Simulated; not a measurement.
# CsI (Pm-3m): notebook

One crystal, CsI, is run at these levels: r2SCAN, PBEsol, LDA; tasks: band structure, elastic constants, Born charges and dielectric tensor.

All numbers are computed with an electronic-structure code; they aren't measurements. Logs are shortened: lines on timing, memory, paths and dates and some standing lists are left out, and cuts for length are marked.

## Step 1: The crystal as given

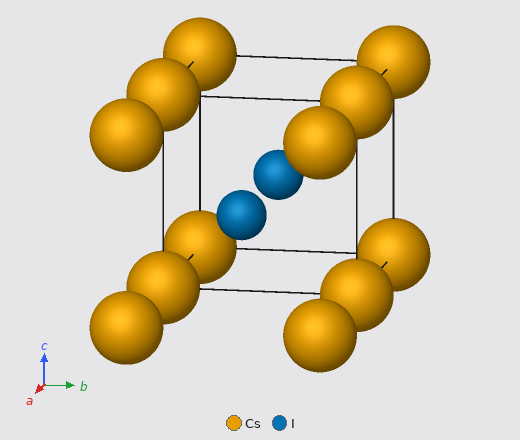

The structure, seen slightly off an axis (caesium amber, iodine blue).

## Step 2: Band structure, r2SCAN

input.yaml

```yaml
crystal:
  lattice:
    - [4.5667, 0.0, 0.0]
    - [0.0, 4.5667, 0.0]
    - [0.0, 0.0, 4.5667]
  atoms:
    - { symbol: Cs, position: [0.0, 0.0, 0.0] }
    - { symbol: I, position: [0.5, 0.5, 0.5] }
hamiltonian:
  xc: r2scan
  pseudopotentials: { kind: paw }
kpoints:
  mp_grid: { grid: [6, 6, 6] }
  band_path:
    path:
      - [[0.0, 0.0, 0.0], [0.0, 0.5, 0.0], [0.5, 0.5, 0.0], [0.0, 0.0, 0.0], [0.5, 0.5, 0.5], [0.0, 0.5, 0.0]]
      - [[0.5, 0.5, 0.0], [0.5, 0.5, 0.5]]
    npoints: 14
scf:
  occupations: { method: fermi_dirac, width: 0.05 }
  n_extra_bands: 6
output:
  forces: true
  stress: true
  eigenvalues: true
  fatbands: true
  write_density: true
  write_potential: true
  elf: true
  volumetric_format: npy
```

Potentials or basis: built-in PAW.

On the command line:

```
dft run input.yaml --threads 2 --pin off --max-ram 5632MiB --backend cpu --events-out ev --progress --plain --runs-dir out
```

The program printed:

```text
Warning: RAYON_NUM_THREADS=2 ignored (pool sized by the plan → 2); use --threads N
scf.n_extra_bands = 6 over 13 filled bands (N_el = 26.0): the run solves 19 bands
Engine: dft, x86_64-unknown-linux-gnu
Pseudopotentials: kind: paw
Pseudopotential: Cs, paw, valence charge 9, recommended cutoff 500 eV (meta_gga), Cs.paw
Pseudopotential: I, paw, valence charge 17, recommended cutoff 500 eV (meta_gga), I.paw
Functional definition: r2SCAN
  parameter k0 = 0.174
  parameter k1 = 0.065
  parameter a1 = 4.9479
  exchange = r2scan_x(k0 = k0, k1 = k1, a1 = a1)
  correlation = r2scan_c
Crystal: 2 atoms, lattice volume = 95.237 Å³
Basis set: ecut = 500 eV, 2469 PW (Γ), exchange–correlation on 144×144×144 points (64 copies of the dense FFT grid, shifted against one another)
Bands: 19, of which v1, the nominal top of the filled ones, is band 13 counted from 1 (12 counted from 0)
Symmetry: 48 space group operations
Space group: Pm-3m (ITA 221), of the structure as read, at distance tolerance 4.6e-5 Å
k-points: 20 of 216
Non-local potential: Cs, projectors of the file, l = 0: 3, l = 1: 2, l = 2: 2, l = 3: 2
Non-local potential: I, projectors of the file, l = 0: 2, l = 1: 2, l = 2: 2, l = 3: 2
PAW form: soft (Blöchl's): semilocal exchange-correlation on the pseudo side does not see the compensation charge
PAW frozen core: Cs, regenerated for the run's functional (the file was generated under x = pbe(κ = 0.804, μ = 0.2195149727645171), c = pbe(β = 0.06672455060314922))
PAW frozen core: I, regenerated for the run's functional (the file was generated under x = pbe(κ = 0.804, μ = 0.2195149727645171), c = pbe(β = 0.06672455060314922))
PAW one-centre angular grid: Cs, 302 points (default); XC on 160 Gauss nodes
PAW one-centre angular grid: I, 590 points (default); XC on 160 Gauss nodes
Initial density: superposition of atomic densities (neutral atoms: chi_scale 0, normalization atom), corrected by the library's trained network
Initial wavefunctions: pseudopotential atomic-orbital guess
Functional: x = r2scan, c = r2scan; τ floored in thin density (d = 2e-4 eV/Å³)
SCF iter   1: F=—  HF=-13217.492539 eV  |F-HF|=—  |Δ(HF+E_count)|=         —  Δρ=2.51e-3  dr2=6.62e-3  dr2_τ=6.72e-4  ethr=1.77e-3  ⟨swp⟩=8.2  Hψ=2241  notcnv=0
preconditioner: auto → Resta (q_TF=auto, 2.197 Å⁻¹)  ε∞=2.4  [insulator: Δε(μ)=4.658 eV  Ē_g=12.219 eV  σ=0.050 eV  W_gap=1.00  n_scr=18 (ndim 8)  ℏωp=14.2 eV  f_vac=0.023  D(μ)=0.00/eV (n_scr^D=0)  ε∞_Penn≈2.4]
SCF iter   2: F=—  HF=-13217.505110 eV  |F-HF|=—  |Δ(HF+E_count)|=   1.26e-2  Δρ=1.18e-3  dr2=1.55e-3  dr2_τ=7.50e-5  ethr=2.55e-5  ⟨swp⟩=2.2  Hψ=795  notcnv=0  defer=33
SCF iter   3: F=—  HF=-13217.504752 eV  |F-HF|=—  |Δ(HF+E_count)|=   3.58e-4  Δρ=2.37e-4  dr2=4.12e-5  dr2_τ=6.82e-6  ethr=5.95e-6  ⟨swp⟩=3.0  Hψ=697  notcnv=0  defer=33
SCF iter   4: F=—  HF=-13217.504791 eV  |F-HF|=—  |Δ(HF+E_count)|=   3.85e-5  Δρ=5.25e-5  dr2=2.79e-6  dr2_τ=7.28e-8  ethr=1.58e-7  ⟨swp⟩=2.0  Hψ=507  notcnv=0  defer=33
iter 5 did not close the SCF: its close was put off for the readings that it lacked (scf_convergence_deferred on its scf_iter line)
SCF iter   5: F=-13217.504793 eV  HF=-13217.504793 eV  |F-HF|=3.74e-8  |Δ(HF+E_count)|=   2.37e-6  Δρ=8.33e-6  dr2=8.66e-8  dr2_τ=1.97e-9  ethr=1.07e-8  ⟨swp⟩=2.0  Hψ=498  notcnv=0  defer=33
SCF iter   6: F=-13217.504793 eV  HF=-13217.504793 eV  |F-HF|=2.35e-10  |Δ(HF+E_count)|=   7.52e-8  Δρ=1.80e-6  dr2=5.37e-9  dr2_τ=1.52e-10  ethr=3.33e-10  ⟨swp⟩=13.3  Hψ=2892  notcnv=0
SCF 1 converged in 6 iterations: F = -13217.504793 eV  dr2 = 5.37e-9
NSCF: frozen V_eff on 86 k-points
SCF converged after 6 iterations
Free energy (F): -13217.504793 eV
Harris-Foulkes:  -13217.504793 eV  (|F-HF|=2.35e-10)
Internal energy: -13217.504793 eV  (E = F + TS)
E sigma→0 (E₀):  -13217.504793 eV
Fermi energy:    6.020554 eV
--- Per-component energies (eV) ---
  E_band       = -453.606820
  E_kinetic    = 331.641903
  E_local      = -2446.668652  (includes V_loc(G=0)·N_el)
  E_nonlocal   = -60.798889
  E_hartree    = 1217.266243
  E_xc         = -284.299945
  E_vxc        = -278.461352  (∫ρ·V_xc dr)
  E_paw        = -9932.778245  (= ΣΔE_a)
  E_vpaw       = -448.728507  (= ΣTr[D̂ρ^β])
  E_aug_tail   = -0.000032  (compensation charges beyond the density's cutoff)
  E_vtau       = 14.872037  (kinetic-family band-sum trace: ∫τ·v_τ [+ j·A + Jᵃ·Aᵃ] dr)
  E_ewald      = -2041.990108
  E_core_change = 0.122932  (= ΣΔE_core)
  E_smearing   = -0.000000  (= −TS)
  E_closure    = -0.000000  (closes the sum)
  Σ components = -13217.504793   (vs F -13217.504793, Δ=0.00e0)
--- Forces (eV/Å), atoms counted from 1 ---
  atom   1  Cs    -0.00000000     0.00000000     0.00000000
  atom   2  I      0.00000000    -0.00000000     0.00000000
  max |Σ_I F_I| component: 2.37e-29 eV/Å
--- Stress (GPa, compression-positive) ---
        0.377994      -0.000000       0.000000
        0.000000       0.377994       0.000000
        0.000000       0.000000       0.377994
  P = ⅓ Tr σ = 0.3780 GPa (3.780 kbar)
--- Band table (eV; the first three rows and the last of 20) ---
  k-point 0: bands = ["-40.0539", "-40.0539", "-40.0539", "-40.0518", "-40.0518", "-17.2600", "-7.2783", "-3.6027", "-3.6027", "-3.6027", "3.5909", "3.5909", "3.5909", "8.2940", "8.3021", "8.3021", "12.1053", "12.1053", "12.1053"]
  k-point 1: bands = ["-40.0539", "-40.0539", "-40.0539", "-40.0518", "-40.0517", "-17.2535", "-7.2812", "-3.6390", "-3.5867", "-3.5867", "3.1372", "3.5553", "3.5553", "8.4717", "8.7791", "9.0053", "12.0082", "12.0082", "12.2347"]
  k-point 2: bands = ["-40.0539", "-40.0539", "-40.0539", "-40.0518", "-40.0516", "-17.2404", "-7.2896", "-3.6993", "-3.5544", "-3.5544", "2.4295", "3.4819", "3.4819", "8.9392", "9.9715", "10.3360", "11.7069", "12.0371", "12.0371"]
  k-point 19: bands = ["-40.0539", "-40.0539", "-40.0539", "-40.0515", "-40.0515", "-17.1885", "-6.9844", "-3.8538", "-3.8538", "-3.8538", "2.3655", "2.3655", "2.3655", "11.4348", "11.4348", "11.4348", "12.2248", "12.2248", "12.2248"]
```

Run time: 14 s. Hardware: 2 threads of Intel Xeon at 2.50GHz (Skylake/Cascade Lake), shared host; peak memory 0.61 GiB.

Results:

- Free energy: -13217.5048 eV
- Pressure: 0.4 GPa
- Band gap on the k mesh: 4.62 eV, indirect (least direct gap 4.70 eV)
- Band gap along the path: 4.62 eV, indirect (least direct gap 4.70 eV)

Levels at the corners of the path, in eV from the valence-band top:
```tsv
point	band 10	band 11	band 12	band 13	band 14	band 15	band 16	band 17
Γ	-7.28	-0.09	-0.09	-0.09	4.62	4.63	4.63	8.43
X	-7.21	-1.54	-0.23	-0.23	5.67	7.16	7.27	7.36
M	-7.18	-0.87	-0.87	0.00	4.77	5.53	6.69	6.69
Γ	-7.28	-0.09	-0.09	-0.09	4.62	4.63	4.63	8.43
R	-7.53	-1.31	-1.31	-1.31	7.76	7.76	7.76	8.55
X	-7.21	-1.54	-0.23	-0.23	5.67	7.16	7.27	7.36
M	-7.18	-0.87	-0.87	0.00	4.77	5.53	6.69	6.69
R	-7.53	-1.31	-1.31	-1.31	7.76	7.76	7.76	8.55
```

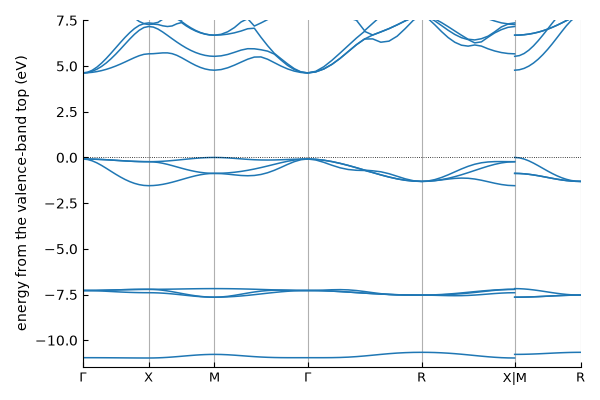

Bands along the path. Deeper bands lie below the picture.

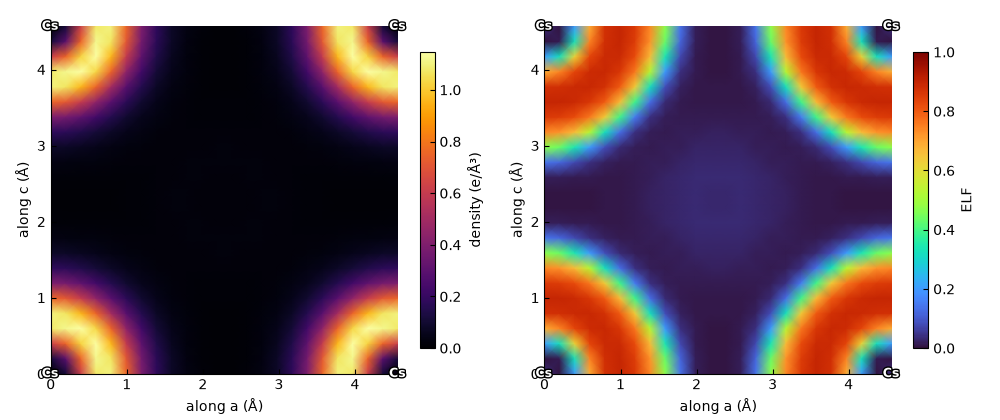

Density (left) and ELF (right) in the ac plane at y = 0.000 (fractional), which holds Cs. Only atoms in the plane are labelled. Both are smooth PAW fields of the valence electrons: close to the nuclei they are not physical.

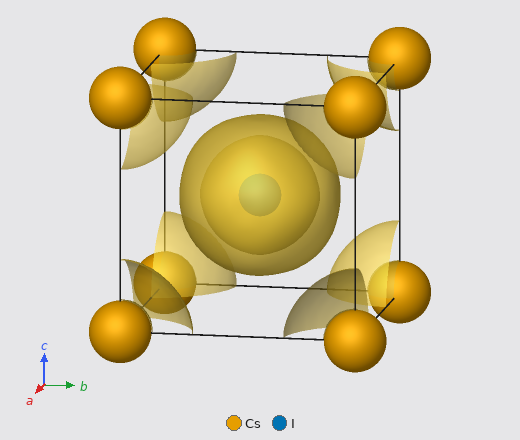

Surface of ELF = 0.73, just under the lower of the main maxima, in one cell; it is cut at the cell's faces.

The highest ELF values outside the cores: 0.79 beside I, off the lines to its neighbours, 1.3 Å from I.

Caveat: spin-orbit coupling is left out, which moves the levels of the heavy elements.

## Step 3: Band structure, r2SCAN, spin-orbit coupling, no magnetisation

input.yaml, as its differences from that of step 2:

```diff
@@ -10,5 +10,8 @@
   xc: r2scan
-  pseudopotentials: { kind: paw }
+  pseudopotentials: { kind: paw_fr }
+magnetization:
+  noncollinear: true
+  spin_orbit: true
 kpoints:
-  mp_grid: { grid: [6, 6, 6] }
+  mp_grid: { grid: [5, 5, 5] }
   band_path:
@@ -26,5 +29 @@
   fatbands: true
-  write_density: true
-  write_potential: true
-  elf: true
-  volumetric_format: npy
```

Potentials or basis: built-in PAW.

On the command line:

```
dft run input.yaml --threads 2 --pin off --max-ram 5632MiB --backend cpu --events-out ev --progress --plain --runs-dir out
```

The program printed:

```text
Warning: RAYON_NUM_THREADS=2 ignored (pool sized by the plan → 2); use --threads N
scf.n_extra_bands = 6 over 26 filled bands (N_el = 26.0): the run solves 32 bands
[... 1 set-up line as earlier in the session ...]
Pseudopotentials: kind: paw_fr
Pseudopotential: Cs, paw_fr, valence charge 9, recommended cutoff 500 eV (meta_gga), Cs.paw#standard-fr
Pseudopotential: I, paw_fr, valence charge 17, recommended cutoff 500 eV (meta_gga), I.paw#standard-fr
[... 6 set-up lines as earlier in the session ...]
non-collinear run that drives no moment, with spin-orbit: no starting moment large enough to seed its density (crystal.atoms[].spin), no starting occupations that ask for one, no magnetisation constraint and no magnetic field, so the semilocal B_xc is pinned to zero
Crystal: 2 atoms, lattice volume = 95.237 Å³
Basis set: ecut = 500 eV, 2469 PW (Γ), exchange–correlation on 144×144×144 points (64 copies of the dense FFT grid, shifted against one another)
Bands: 32, of which v1, the nominal top of the filled ones, is band 26 counted from 1 (25 counted from 0)
Symmetry: 48 space group operations + 48 with time reversal
Magnetic group: BNS 221.93 (UNI 1595), of the structure as read, at distance tolerance 4.6e-5 Å
k-points: 10 of 125
Projection manifold: j_resolved (fully-relativistic pseudo-atomic orbitals)
Non-local potential: Cs, projectors of the file, l = 0: 3, l = 1: 4, l = 2: 4, l = 3: 4
Non-local potential: I, projectors of the file, l = 0: 2, l = 1: 4, l = 2: 4, l = 3: 4
[... 4 set-up lines as earlier in the session ...]
PAW one-centre angular grid: I, 590 points (default); XC on 283 of its mesh's 2799 points in the sphere
Initial density: superposition of atomic densities (chi_scale 0.1, normalization cell, long waves kept (reshape's long-wave potential 0.00 eV rms))
[... 2 set-up lines as earlier in the session ...]
SCF iter   1: F=—  HF=-13193.604440 eV  |F-HF|=—  |Δ(HF+E_count)|=         —  Δρ=3.26e-2  dr2=2.43e0  dr2_τ=1.58e-3  dr2_m=0.00e0 (ungated)  ethr=3.10e-3  |M|=0.00e0 ∫|m|=0.00e0 μB  |m|>n=0.0e0 m-floor=0.0e0 τ_xc=0.0e0  β_m=0.30  ⟨swp⟩=11.1  Hψ=1083  notcnv=0
preconditioner: auto → Resta (q_TF=auto, 2.197 Å⁻¹)  ε∞=2.7  [insulator: Δε(μ)=2.785 eV  Ē_g=10.850 eV  σ=0.050 eV  W_gap=1.00  n_scr=18 (ndim 8)  ℏωp=14.2 eV  f_vac=0.000  D(μ)=0.00/eV (n_scr^D=0)  ε∞_Penn≈2.7]
spin=Noncollinear: Resta preconditioning applied to the charge; magnetization (m_x, m_y, m_z) channels mix plain (no charge-response kernel on spin).
SCF iter   2: F=—  HF=-13192.999853 eV  |F-HF|=—  |Δ(HF+E_count)|=   6.05e-1  Δρ=2.02e-2  dr2=9.34e-1  dr2_τ=4.84e-4  dr2_m=0.00e0 (ungated)  ethr=3.10e-3  |M|=0.00e0 ∫|m|=0.00e0 μB  |m|>n=0.0e0 m-floor=0.0e0 τ_xc=0.0e0  β_m=0.53  ⟨swp⟩=3.3  Hψ=300  notcnv=0  defer=18
SCF iter   3: F=—  HF=-13192.648922 eV  |F-HF|=—  |Δ(HF+E_count)|=   3.51e-1  Δρ=3.32e-3  dr2=1.84e-2  dr2_τ=5.70e-5  dr2_m=0.00e0 (ungated)  ethr=3.10e-3  |M|=0.00e0 ∫|m|=0.00e0 μB  |m|>n=0.0e0 m-floor=0.0e0 τ_xc=0.0e0  β_m=0.73  ⟨swp⟩=4.8  Hψ=356  notcnv=0  defer=18
SCF iter   4: F=—  HF=-13192.650574 eV  |F-HF|=—  |Δ(HF+E_count)|=   1.65e-3  Δρ=1.04e-3  dr2=1.50e-3  dr2_τ=8.10e-6  dr2_m=0.00e0 (ungated)  ethr=7.08e-5  |M|=0.00e0 ∫|m|=0.00e0 μB  |m|>n=0.0e0 m-floor=0.0e0 τ_xc=0.0e0  β_m=0.86  ⟨swp⟩=3.9  Hψ=339  notcnv=0  defer=18
SCF iter   5: F=—  HF=-13192.651053 eV  |F-HF|=—  |Δ(HF+E_count)|=   4.79e-4  Δρ=2.22e-4  dr2=5.37e-5  dr2_τ=1.18e-6  dr2_m=0.00e0 (ungated)  ethr=5.76e-6  |M|=0.00e0 ∫|m|=0.00e0 μB  |m|>n=0.0e0 m-floor=0.0e0 τ_xc=0.0e0  β_m=0.84  ⟨swp⟩=2.1  Hψ=263  notcnv=0  defer=18
SCF iter   6: F=—  HF=-13192.651100 eV  |F-HF|=—  |Δ(HF+E_count)|=   4.66e-5  Δρ=5.25e-5  dr2=2.56e-6  dr2_τ=2.23e-8  dr2_m=0.00e0 (ungated)  ethr=2.06e-7  |M|=0.00e0 ∫|m|=0.00e0 μB  |m|>n=0.0e0 m-floor=0.0e0 τ_xc=0.0e0  β_m=0.92  ⟨swp⟩=2.0  Hψ=281  notcnv=0  defer=18
SCF iter   7: F=-13192.651105 eV  HF=-13192.651105 eV  |F-HF|=3.62e-8  |Δ(HF+E_count)|=   4.62e-6  Δρ=6.92e-6  dr2=3.72e-8  dr2_τ=1.46e-9  dr2_m=0.00e0 (ungated)  ethr=3.85e-10  |M|=0.00e0 ∫|m|=0.00e0 μB  |m|>n=0.0e0 m-floor=0.0e0 τ_xc=0.0e0  ⟨swp⟩=13.7  Hψ=1049  notcnv=0
SCF 1 converged in 7 iterations: F = -13192.651105 eV  dr2 = 3.72e-8
NSCF: frozen V_eff on 86 k-points
SCF converged after 7 iterations
Magnetization: |M| = 0.0000 μB,  M = (+0.0000, +0.0000, +0.0000) μB
Absolute magnetization: 0.0000 μB (∫|m|)
  site 0: m = (+0.0000, +0.0000, +0.0000) μB, |m| = 0.0000 μB  (R = 1.63 Å)
  site 1: m = (+0.0000, +0.0000, +0.0000) μB, |m| = 0.0000 μB  (R = 1.63 Å)
Free energy (F): -13192.651105 eV
Harris-Foulkes:  -13192.651105 eV  (|F-HF|=3.62e-8)
Internal energy: -13192.651105 eV  (E = F + TS)
E sigma→0 (E₀):  -13192.651105 eV
Fermi energy:    6.121316 eV
--- Per-component energies (eV) ---
  E_band       = -453.408050
  E_kinetic    = 332.025809
  E_local      = -2447.902344  (includes V_loc(G=0)·N_el)
  E_nonlocal   = -60.016853
  E_hartree    = 1217.821213
  E_xc         = -284.379240
  E_vxc        = -278.526982  (∫ρ·V_xc dr)
  E_paw        = -9908.344855  (= ΣΔE_a)
  E_vpaw       = -449.512098  (= ΣTr[D̂ρ^β])
  E_aug_tail   = -0.000033  (compensation charges beyond the density's cutoff)
  E_vtau       = 14.888332  (kinetic-family band-sum trace: ∫τ·v_τ [+ j·A + Jᵃ·Aᵃ] dr)
  E_ewald      = -2041.990108
  E_core_change = 0.135307  (= ΣΔE_core)
  E_smearing   = -0.000000  (= −TS)
  E_closure    = -0.000000  (closes the sum)
  Σ components = -13192.651105   (vs F -13192.651105, Δ=0.00e0)
--- Forces (eV/Å), atoms counted from 1 ---
  atom   1  Cs    -0.00000000    -0.00000000     0.00000000
  atom   2  I     -0.00000000    -0.00000000     0.00000000
  max |Σ_I F_I| component: 3.42e-30 eV/Å
--- Stress (GPa, compression-positive) ---
        0.383240       0.000000       0.000000
        0.000000       0.383240       0.000000
        0.000000       0.000000       0.383240
  P = ⅓ Tr σ = 0.3832 GPa (3.832 kbar)
--- Band table (eV; the first three rows and the last of 10) ---
  k-point 0: bands = ["-41.0305", "-41.0305", "-41.0305", "-41.0305", "-39.3195", "-39.3195", "-39.3182", "-39.3182", "-39.3182", "-39.3182", "-17.2321", "-17.2321", "-7.2608", "-7.2608", "-4.7215", "-4.7215", "-3.1046", "-3.1046", "-3.1046", "-3.1046", "2.8763", "2.8763", "3.9161", "3.9161", "3.9161", "3.9161", "8.2960", "8.2960", "8.3006", "8.3006", "8.3006", "8.3006"]
  k-point 1: bands = ["-41.0305", "-41.0305", "-41.0305", "-41.0305", "-39.3195", "-39.3195", "-39.3182", "-39.3182", "-39.3182", "-39.3182", "-17.2230", "-17.2230", "-7.2671", "-7.2671", "-4.7177", "-4.7177", "-3.1362", "-3.1362", "-3.0795", "-3.0795", "2.6178", "2.6178", "3.5249", "3.5249", "3.8573", "3.8573", "8.5431", "8.5431", "8.9774", "8.9774", "9.2634", "9.2634"]
  k-point 2: bands = ["-41.0305", "-41.0305", "-41.0305", "-41.0305", "-39.3195", "-39.3195", "-39.3182", "-39.3182", "-39.3181", "-39.3181", "-17.2082", "-17.2082", "-7.2811", "-7.2811", "-4.7079", "-4.7079", "-3.1735", "-3.1735", "-3.0381", "-3.0381", "2.0746", "2.0746", "3.2543", "3.2543", "3.7586", "3.7586", "9.1590", "9.1590", "10.4554", "10.4554", "10.7640", "10.7640"]
  k-point 9: bands = ["-41.0305", "-41.0305", "-41.0305", "-41.0305", "-39.3196", "-39.3196", "-39.3180", "-39.3180", "-39.3180", "-39.3180", "-17.1666", "-17.1666", "-7.0023", "-7.0023", "-4.9133", "-4.9133", "-3.3717", "-3.3717", "-3.3597", "-3.3597", "1.9875", "1.9875", "2.7295", "2.7295", "2.8097", "2.8097", "10.3609", "10.3609", "10.8706", "10.8706", "11.0730", "11.0730"]
```

It took 79 s on 2 threads of Intel Xeon at 2.50GHz (Skylake/Cascade Lake), shared host; peak memory 0.84 GiB.

What came out:

```
Free energy             : -13192.6511 eV
Pressure                : 0.4 GPa
Band gap on the k mesh  : 4.38 eV, direct
Band gap along the path : 4.38 eV, direct
```

Levels at the corners of the path, in eV from the valence-band top:
```tsv
point	band 23	band 24	band 25	band 26	band 27	band 28	band 29	band 30
Γ	0.00	0.00	0.00	0.00	4.38	4.38	4.38	4.38
X	-0.69	-0.69	-0.17	-0.17	5.43	5.43	6.91	6.91
M	-0.90	-0.90	-0.12	-0.12	4.53	4.53	5.29	5.29
Γ	0.00	0.00	0.00	0.00	4.38	4.38	4.38	4.38
R	-1.32	-1.32	-1.32	-1.32	7.23	7.23	7.65	7.65
X	-0.69	-0.69	-0.17	-0.17	5.43	5.43	6.91	6.91
M	-0.90	-0.90	-0.12	-0.12	4.53	4.53	5.29	5.29
R	-1.32	-1.32	-1.32	-1.32	7.23	7.23	7.65	7.65
```

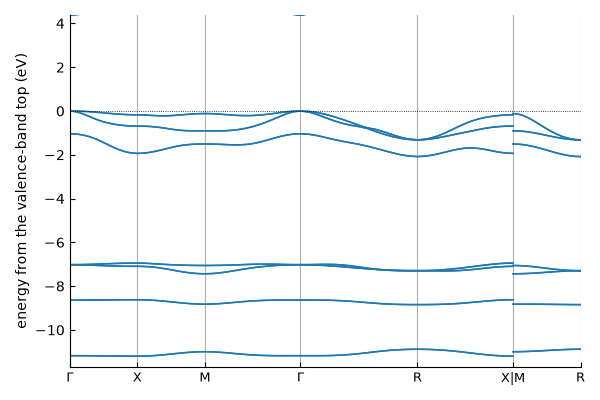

Bands along the path. Deeper bands lie below the picture.

r2SCAN opens gaps a little over a GGA but as a rule still falls short of measured ones.

[end of part 1 of 2]
